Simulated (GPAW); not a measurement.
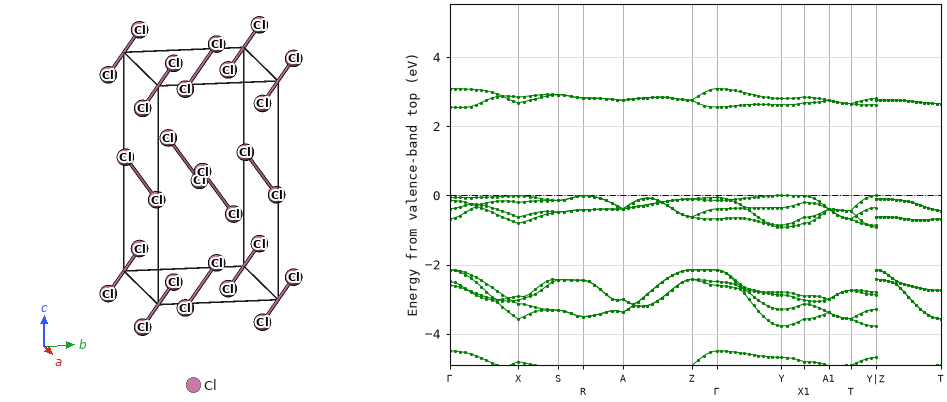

Band structure, beside the structure. Energies are counted from the top of the valence band.

System: Cl, space group Cmce (No. 64), 4 atoms in the primitive cell.

```
Cl
1.0
     3.14500   -2.25000    0.00000
     3.14500    2.25000    0.00000
     0.00000    0.00000    8.21000
Cl
4
Direct
  0.37000 0.63000 0.40000
  0.13000 0.87000 0.90000
  0.63000 0.37000 0.60000
  0.87000 0.13000 0.10000
```

Computed with GPAW: revPBE, the program's PAW data sets (release 1.2.1) made for this functional, no spin polarisation, no spin-orbit coupling, 5×5×3 k mesh, 600 eV cutoff, Fermi-Dirac smearing of 0.05 eV.

Q: What does the band structure say about the gap?

A: The material is gapped. The gap along this path is 2.54 eV, from the valence-band top at Y to the conduction-band bottom between Γ and X; the smallest direct gap, between Γ and X, is only slightly larger at 2.60 eV. At Γ the lowest conduction band lies only 0.01 eV higher. At X the top valence band lies only 0.01 eV lower.

Q: What are the direct gaps at A, X1 and T?

A: The direct gaps are 3.14 eV at A, 2.69 eV at X1 and 3.09 eV at T.

Q: How many bands meet at the valence-band top?

A: The top valence level at Y is a single band, not degenerate (spin aside).

LDA, GGA and most meta-GGA functionals understate gaps. In reduced coordinates of the cell that was run, X is (0.378, −0.378, 0), S is (0, −0.5, 0), R is (0, −0.5, −0.5), A is (0.378, −0.378, −0.5), Z is (0, 0, −0.5), Y is (−0.5, −0.5, 0), X1 is (−0.378, −0.622, 0), A1 is (−0.378, −0.622, −0.5) and T is (−0.5, −0.5, −0.5).

Cost: the revPBE band structure behind this (4 atoms in its input) took 3.6 min of wall time on one thread of Arm Neoverse V1. The host was shared, so the time is rough.
